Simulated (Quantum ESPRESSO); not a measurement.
**Geometry relaxation, with input and output: AlAs (part 3 of 3)**

The same run, continued: AlAs (2 atoms in the cell); Kohn-Sham DFT of a periodic cell, PBEsol, spin-orbit coupling, PseudoDojo 0.4 FR PBEsol standard, no spin polarisation (Quantum ESPRESSO 7.5); cutoff 1142.88 eV, 3×3×3 k-mesh, fixed occupations. The structure derives from an entry of the Crystallography Open Database.

Geometry of the input (Å; fractional positions):
```
0.0000  2.8304  2.8304
2.8304  0.0000  2.8304
2.8304  2.8304  0.0000
As 0.7404  0.7482  0.7499
Al -0.0087  0.0098  0.0046
```

### What the program printed, continued
```
   -28.2387 -28.2387 -28.2383 -28.2383 -27.5157 -27.5157 -27.5092 -27.5092
   -27.5084 -27.5084  -4.4174  -4.4174   1.9580   1.9580   5.7562   5.7562
     5.9327   5.9329   8.7646   8.7646  11.2556  11.2557  11.2792  11.2821
    13.8610  13.8611  15.4624  15.4642  15.4824  15.4925

          k =-0.2357 0.2357 0.2357 (  3960 PWs)   bands (ev):

   -28.2387 -28.2387 -28.2383 -28.2383 -27.5157 -27.5157 -27.5092 -27.5092
   -27.5084 -27.5084  -4.4173  -4.4173   1.9577   1.9578   5.7563   5.7563
     5.9328   5.9330   8.7647   8.7647  11.2558  11.2558  11.2793  11.2822
    13.8610  13.8610  15.4623  15.4639  15.4836  15.4910

          k = 0.2357-0.2357 0.2357 (  3960 PWs)   bands (ev):

   -28.2388 -28.2388 -28.2382 -28.2382 -27.5157 -27.5157 -27.5092 -27.5092
   -27.5084 -27.5083  -4.4178  -4.4178   1.9610   1.9610   5.7550   5.7550
     5.9315   5.9317   8.7630   8.7631  11.2544  11.2544  11.2775  11.2805
    13.8614  13.8615  15.4651  15.4655  15.4848  15.4941

          k = 0.0000 0.4714-0.0000 (  3992 PWs)   bands (ev):

   -28.2386 -28.2386 -28.2381 -28.2381 -27.5155 -27.5155 -27.5088 -27.5088
   -27.5086 -27.5086  -4.0743  -4.0743   2.1799   2.1800   4.6261   4.6262
     4.7570   4.7570   8.3432   8.3432   9.3811   9.3811  14.5596  14.5600
    14.6469  14.6469  15.4423  15.4427  17.4335  17.4336

          k =-0.0000 0.0000 0.4714 (  3992 PWs)   bands (ev):

   -28.2386 -28.2386 -28.2381 -28.2381 -27.5155 -27.5155 -27.5088 -27.5088
   -27.5086 -27.5086  -4.0743  -4.0743   2.1799   2.1800   4.6261   4.6262
     4.7570   4.7570   8.3432   8.3432   9.3811   9.3811  14.5596  14.5600
    14.6469  14.6469  15.4423  15.4427  17.4335  17.4336

          k = 0.0000 0.4714 0.4714 (  3977 PWs)   bands (ev):

   -28.2384 -28.2383 -28.2381 -28.2380 -27.5154 -27.5151 -27.5089 -27.5088
   -27.5084 -27.5083  -3.5149  -3.5135   1.3701   1.4408   2.8652   2.9634
     4.9552   4.9579   8.9551   8.9630  12.7147  12.7794  13.7184  13.7212
    14.0203  14.0416  14.3223  14.3729  15.3383  15.3444

          k =-0.4714 0.0000-0.4714 (  3977 PWs)   bands (ev):

   -28.2385 -28.2384 -28.2381 -28.2379 -27.5154 -27.5151 -27.5089 -27.5088
   -27.5083 -27.5083  -3.5153  -3.5139   1.3719   1.4426   2.8659   2.9641
     4.9532   4.9559   8.9527   8.9606  12.7169  12.7815  13.7207  13.7235
    14.0183  14.0394  14.3237  14.3741  15.3372  15.3433

          k = 0.4714 0.0000-0.4714 (  3977 PWs)   bands (ev):

   -28.2384 -28.2384 -28.2381 -28.2380 -27.5154 -27.5151 -27.5089 -27.5088
   -27.5083 -27.5083  -3.5150  -3.5136   1.3705   1.4412   2.8653   2.9636
     4.9548   4.9575   8.9546   8.9625  12.7152  12.7798  13.7189  13.7217
    14.0199  14.0411  14.3226  14.3731  15.3381  15.3442

          k = 0.4714 0.4714-0.0000 (  3977 PWs)   bands (ev):

   -28.2384 -28.2384 -28.2381 -28.2380 -27.5154 -27.5151 -27.5089 -27.5088
   -27.5083 -27.5083  -3.5150  -3.5136   1.3706   1.4413   2.8654   2.9636
     4.9546   4.9573   8.9544   8.9623  12.7154  12.7800  13.7191  13.7219
    14.0197  14.0409  14.3227  14.3732  15.3380  15.3441

          k =-0.4714 0.4714 0.0000 (  3977 PWs)   bands (ev):

   -28.2385 -28.2384 -28.2381 -28.2379 -27.5154 -27.5151 -27.5089 -27.5088
   -27.5083 -27.5083  -3.5153  -3.5139   1.3717   1.4424   2.8658   2.9641
     4.9533   4.9560   8.9529   8.9608  12.7167  12.7814  13.7205  13.7233
    14.0185  14.0396  14.3236  14.3740  15.3373  15.3434

     highest occupied, lowest unoccupied level (ev):     6.6206    8.3432

!    total energy              =    -216.49877910 Ry
     estimated scf accuracy    <          5.1E-12 Ry

     The total energy is the sum of the following terms:
     one-electron contribution =    -135.34476908 Ry
     hartree contribution      =      75.08333384 Ry
     xc contribution           =     -49.19861984 Ry
     ewald contribution        =    -107.03872401 Ry

     convergence has been achieved in   6 iterations

     Forces acting on atoms (cartesian axes, Ry/au):

     atom    1 type  1   force =    -0.00027106    0.00017531   -0.00014208
     atom    2 type  2   force =     0.00027106   -0.00017531    0.00014208

     Total force =     0.000499     Total SCF correction =     0.000006
     Energy error            =      6.7E-05 Ry
     Gradient error          =      2.7E-04 Ry/Bohr

     number of scf cycles    =   4
     number of bfgs steps    =   3

     energy             old  =    -216.4987116473 Ry
     energy             new  =    -216.4987790981 Ry

     CASE: energy            _new < energy            _old

     new trust radius        =       0.0006536122 bohr
     new conv_thr            =            4.0E-12 Ry

ATOMIC_POSITIONS (alat)
As               1.0651128292        1.0557036074        1.0570152732
Al               0.0044116324       -0.0048510074       -0.0036467873

     NEW-OLD atomic charge density approx. for the potential

     Self-consistent Calculation

     iteration #  1     ecut=    84.00 Ry     beta= 0.50
     Davidson diagonalization with overlap
     ethr =  1.00E-06,  avg # of iterations =  2.6

     Threshold (ethr) on eigenvalues was too large:
     Diagonalizing with lowered threshold

     Davidson diagonalization with overlap
     ethr =  1.26E-10,  avg # of iterations =  5.0

     total energy              =    -216.49877935 Ry
     estimated scf accuracy    <       0.00000002 Ry

     iteration #  2     ecut=    84.00 Ry     beta= 0.50
     Davidson diagonalization with overlap
     ethr =  1.13E-10,  avg # of iterations =  1.1

     total energy              =    -216.49877935 Ry
     estimated scf accuracy    <          2.6E-09 Ry

     iteration #  3     ecut=    84.00 Ry     beta= 0.50
     Davidson diagonalization with overlap
     ethr =  1.46E-11,  avg # of iterations =  1.1

     total energy              =    -216.49877935 Ry
     estimated scf accuracy    <          1.6E-10 Ry

     iteration #  4     ecut=    84.00 Ry     beta= 0.50
     Davidson diagonalization with overlap
     ethr =  8.96E-13,  avg # of iterations =  3.9

     total energy              =    -216.49877935 Ry
     estimated scf accuracy    <          9.8E-12 Ry

     iteration #  5     ecut=    84.00 Ry     beta= 0.50
     Davidson diagonalization with overlap
     ethr =  1.00E-13,  avg # of iterations =  2.0

     End of self-consistent calculation

          k = 0.0000 0.0000 0.0000 (  3943 PWs)   bands (ev):

   -28.2389 -28.2389 -28.2388 -28.2388 -27.5163 -27.5163 -27.5091 -27.5091
   -27.5091 -27.5091  -5.3774  -5.3774   6.3191   6.3191   6.6184   6.6184
     6.6198   6.6198   8.4445   8.4445  10.6830  10.6830  10.7153  10.7153
    10.7160  10.7160  15.1846  15.1846  15.4768  15.4768

          k = 0.2357 0.2357-0.2357 (  3960 PWs)   bands (ev):

   -28.2387 -28.2387 -28.2383 -28.2383 -27.5157 -27.5157 -27.5092 -27.5092
   -27.5084 -27.5084  -4.4174  -4.4174   1.9585   1.9585   5.7560   5.7560
     5.9325   5.9326   8.7643   8.7643  11.2556  11.2556  11.2788  11.2817
    13.8611  13.8611  15.4635  15.4636  15.4831  15.4927

          k = 0.4714 0.0000-0.0000 (  3992 PWs)   bands (ev):

   -28.2385 -28.2385 -28.2382 -28.2382 -27.5155 -27.5155 -27.5088 -27.5088
   -27.5086 -27.5086  -4.0743  -4.0743   2.1799   2.1800   4.6262   4.6262
     4.7570   4.7570   8.3432   8.3432   9.3811   9.3811  14.5597  14.5599
    14.6469  14.6469  15.4424  15.4426  17.4335  17.4335

          k =-0.0000-0.4714 0.4714 (  3977 PWs)   bands (ev):

   -28.2384 -28.2384 -28.2381 -28.2379 -27.5154 -27.5151 -27.5089 -27.5088
   -27.5083 -27.5083  -3.5152  -3.5138   1.3714   1.4421   2.8657   2.9639
     4.9537   4.9564   8.9533   8.9612  12.7163  12.7810  13.7201  13.7229
    14.0188  14.0400  14.3234  14.3738  15.3375  15.3436

          k =-0.2357-0.2357-0.2357 (  3960 PWs)   bands (ev):

   -28.2387 -28.2387 -28.2382 -28.2382 -27.5157 -27.5157 -27.5092 -27.5092
   -27.5084 -27.5083  -4.4175  -4.4175   1.9592   1.9592   5.7557   5.7558
     5.9322   5.9324   8.7640   8.7640  11.2552  11.2552  11.2784  11.2814
    13.8612  13.8612  15.4634  15.4646  15.4832  15.4929

          k =-0.2357 0.2357 0.2357 (  3960 PWs)   bands (ev):

   -28.2387 -28.2386 -28.2383 -28.2383 -27.5156 -27.5156 -27.5092 -27.5092
   -27.5084 -27.5084  -4.4174  -4.4174   1.9581   1.9581   5.7562   5.7562
     5.9326   5.9328   8.7646   8.7646  11.2558  11.2558  11.2790  11.2819
    13.8610  13.8611  15.4625  15.4636  15.4833  15.4911

          k = 0.2357-0.2357 0.2357 (  3960 PWs)   bands (ev):

   -28.2387 -28.2387 -28.2382 -28.2382 -27.5157 -27.5157 -27.5092 -27.5092
   -27.5084 -27.5083  -4.4176  -4.4176   1.9596   1.9596   5.7556   5.7556
     5.9320   5.9322   8.7638   8.7638  11.2550  11.2550  11.2782  11.2811
    13.8613  13.8613  15.4639  15.4641  15.4835  15.4927

          k = 0.0000 0.4714-0.0000 (  3992 PWs)   bands (ev):

   -28.2385 -28.2385 -28.2382 -28.2382 -27.5155 -27.5155 -27.5088 -27.5088
   -27.5086 -27.5086  -4.0743  -4.0743   2.1799   2.1800   4.6262   4.6262
     4.7570   4.7570   8.3432   8.3432   9.3811   9.3811  14.5597  14.5598
    14.6469  14.6469  15.4425  15.4425  17.4335  17.4335

          k =-0.0000 0.0000 0.4714 (  3992 PWs)   bands (ev):

   -28.2385 -28.2385 -28.2382 -28.2382 -27.5155 -27.5155 -27.5088 -27.5088
   -27.5086 -27.5086  -4.0743  -4.0743   2.1799   2.1800   4.6262   4.6262
     4.7570   4.7570   8.3432   8.3432   9.3811   9.3811  14.5597  14.5599
    14.6469  14.6469  15.4424  15.4426  17.4335  17.4335

          k = 0.0000 0.4714 0.4714 (  3977 PWs)   bands (ev):

   -28.2384 -28.2384 -28.2381 -28.2380 -27.5154 -27.5151 -27.5089 -27.5088
   -27.5083 -27.5083  -3.5151  -3.5137   1.3709   1.4416   2.8655   2.9638
     4.9542   4.9569   8.9540   8.9619  12.7158  12.7804  13.7195  13.7223
    14.0194  14.0406  14.3230  14.3735  15.3378  15.3439

          k =-0.4714 0.0000-0.4714 (  3977 PWs)   bands (ev):

   -28.2384 -28.2384 -28.2381 -28.2379 -27.5154 -27.5151 -27.5089 -27.5088
   -27.5083 -27.5083  -3.5153  -3.5139   1.3718   1.4425   2.8659   2.9641
     4.9532   4.9560   8.9528   8.9607  12.7168  12.7815  13.7206  13.7234
    14.0184  14.0395  14.3236  14.3740  15.3372  15.3434

          k = 0.4714 0.0000-0.4714 (  3977 PWs)   bands (ev):

   -28.2384 -28.2384 -28.2381 -28.2380 -27.5154 -27.5151 -27.5089 -27.5088
   -27.5083 -27.5083  -3.5150  -3.5136   1.3705   1.4413   2.8654   2.9636
     4.9547   4.9574   8.9545   8.9624  12.7153  12.7799  13.7190  13.7218
    14.0198  14.0410  14.3227  14.3732  15.3380  15.3441

          k = 0.4714 0.4714-0.0000 (  3977 PWs)   bands (ev):

   -28.2384 -28.2384 -28.2381 -28.2380 -27.5154 -27.5151 -27.5089 -27.5088
   -27.5083 -27.5083  -3.5151  -3.5138   1.3711   1.4419   2.8656   2.9639
     4.9540   4.9567   8.9537   8.9616  12.7160  12.7807  13.7198  13.7226
    14.0191  14.0403  14.3232  14.3736  15.3376  15.3438

          k =-0.4714 0.4714 0.0000 (  3977 PWs)   bands (ev):

   -28.2384 -28.2384 -28.2381 -28.2380 -27.5154 -27.5151 -27.5089 -27.5088
   -27.5083 -27.5083  -3.5151  -3.5138   1.3712   1.4419   2.8656   2.9639
     4.9540   4.9567   8.9536   8.9615  12.7161  12.7807  13.7198  13.7226
    14.0191  14.0403  14.3232  14.3736  15.3376  15.3437

     highest occupied, lowest unoccupied level (ev):     6.6198    8.3432

!    total energy              =    -216.49877935 Ry
     estimated scf accuracy    <          8.3E-13 Ry

     The total energy is the sum of the following terms:
     one-electron contribution =    -135.34476432 Ry
     hartree contribution      =      75.08332970 Ry
     xc contribution           =     -49.19861914 Ry
     ewald contribution        =    -107.03872560 Ry

     convergence has been achieved in   5 iterations

     Forces acting on atoms (cartesian axes, Ry/au):

     atom    1 type  1   force =    -0.00006057    0.00015475   -0.00000407
     atom    2 type  2   force =     0.00006057   -0.00015475    0.00000407

     Total force =     0.000235     Total SCF correction =     0.000004
     Energy error            =      2.5E-07 Ry
     Gradient error          =      1.5E-04 Ry/Bohr

     bfgs converged in   5 scf cycles and   4 bfgs steps
     (criteria: energy <  1.0E-05 Ry, force <  4.0E-04 Ry/Bohr)

     End of BFGS Geometry Optimization

     Final energy             =    -216.4987793481 Ry

     File ./tmp/pwscf.bfgs deleted, as requested
Begin final coordinates

ATOMIC_POSITIONS (alat)
As               1.0651128292        1.0557036074        1.0570152732
Al               0.0044116324       -0.0048510074       -0.0036467873
End final coordinates

=------------------------------------------------------------------------------=
   JOB DONE.
=------------------------------------------------------------------------------=
```

### Trajectory as extended XYZ (Å, eV, eV/Å), 5 frames, from step=0 to step=4
```
2
Lattice="0.0000 2.8304 2.8304 2.8304 0.0000 2.8304 2.8304 2.8304 0.0000" Properties=species:S:1:pos:R:3:forces:R:3 step=0 energy=-2945.59952
As    4.2403    4.2180    4.2133    0.4201   0.1068   0.3146
Al    0.0408   -0.0117    0.0031   -0.4201  -0.1068  -0.3146
2
Lattice="0.0000 2.8304 2.8304 2.8304 0.0000 2.8304 2.8304 2.8304 0.0000" Properties=species:S:1:pos:R:3:forces:R:3 step=1 energy=-2945.60924
As    4.2489    4.2202    4.2198    0.2645   0.0916   0.2024
Al    0.0321   -0.0139   -0.0034   -0.2645  -0.0916  -0.2024
2
Lattice="0.0000 2.8304 2.8304 2.8304 0.0000 2.8304 2.8304 2.8304 0.0000" Properties=species:S:1:pos:R:3:forces:R:3 step=2 energy=-2945.61503
As    4.2582    4.2234    4.2269    0.0954   0.0462   0.0759
Al    0.0228   -0.0171   -0.0105   -0.0954  -0.0462  -0.0759
2
Lattice="0.0000 2.8304 2.8304 2.8304 0.0000 2.8304 2.8304 2.8304 0.0000" Properties=species:S:1:pos:R:3:forces:R:3 step=3 energy=-2945.61595
As    4.2637    4.2257    4.2312   -0.0070   0.0045  -0.0037
Al    0.0174   -0.0194   -0.0148    0.0070  -0.0045   0.0037
2
Lattice="0.0000 2.8304 2.8304 2.8304 0.0000 2.8304 2.8304 2.8304 0.0000" Properties=species:S:1:pos:R:3:forces:R:3 step=4 energy=-2945.61595
As    4.2634    4.2258    4.2310   -0.0016   0.0040  -0.0001
Al    0.0177   -0.0194   -0.0146    0.0016  -0.0040   0.0001
```

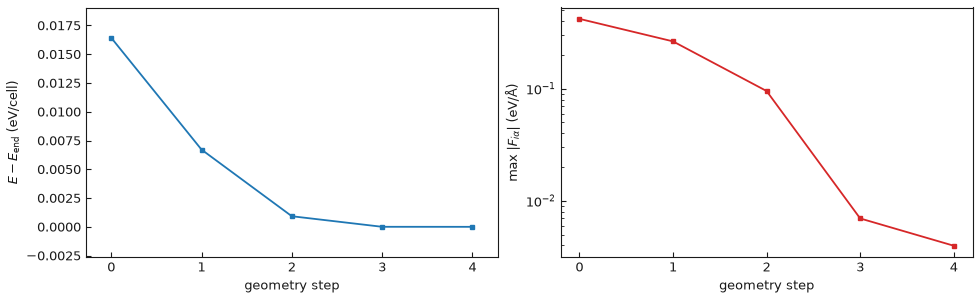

Figure 1. Progress of the relaxation, step by step (steps are counted from 0).

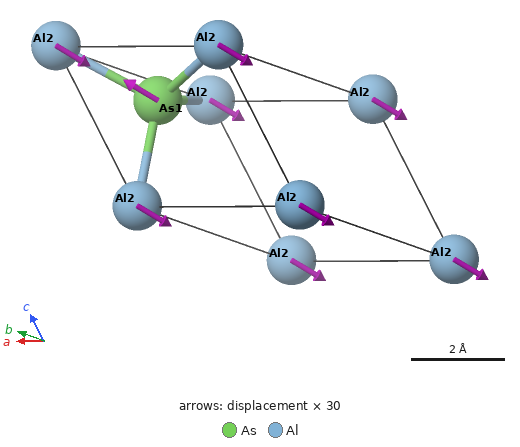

Figure 2. The starting structure with the displacements as pink arrows, magnified 30 times (ball-and-stick view of the cell of the calculation, seen at an oblique angle). Over 4 geometry steps the energy falls by 16.4 meV per cell of the calculation. The largest force component goes from 0.42 to 0.004 eV/Å. The largest moves, 0.030 Å, are those of As1 and Al2. By element the largest moves are As 0.030 Å, Al 0.030 Å. The cell doesn't change. Among the contacts that change: As1–Al2 2.508 → 2.451 Å. The space group (tolerance 0.01 Å) goes from P1 (No. 1) to F-43m (No. 216). (Atoms are counted from 1 in the order of the input.)

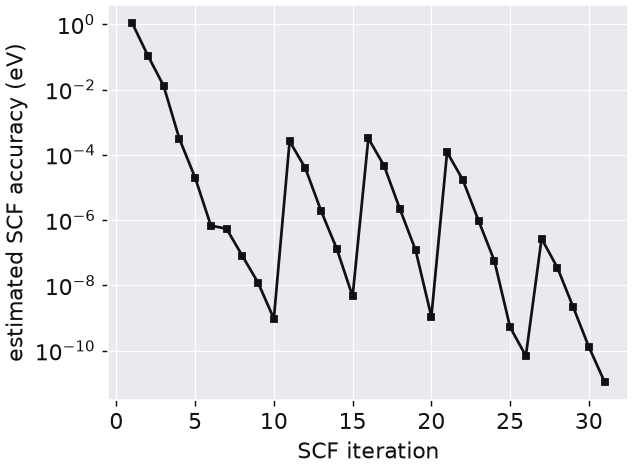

Figure 3. Convergence of the self-consistent field: estimated SCF accuracy against the iteration. The field takes 31 iterations in all.

Cost: the PBEsol relaxation with spin-orbit coupling behind this (2 atoms in its input) took 3.6 min of wall time on one thread of Arm Neoverse V1. The command was `OMP_NUM_THREADS=1 pw.x -in pw.in > pw.out`. The host was shared with other jobs, which can slow a run.
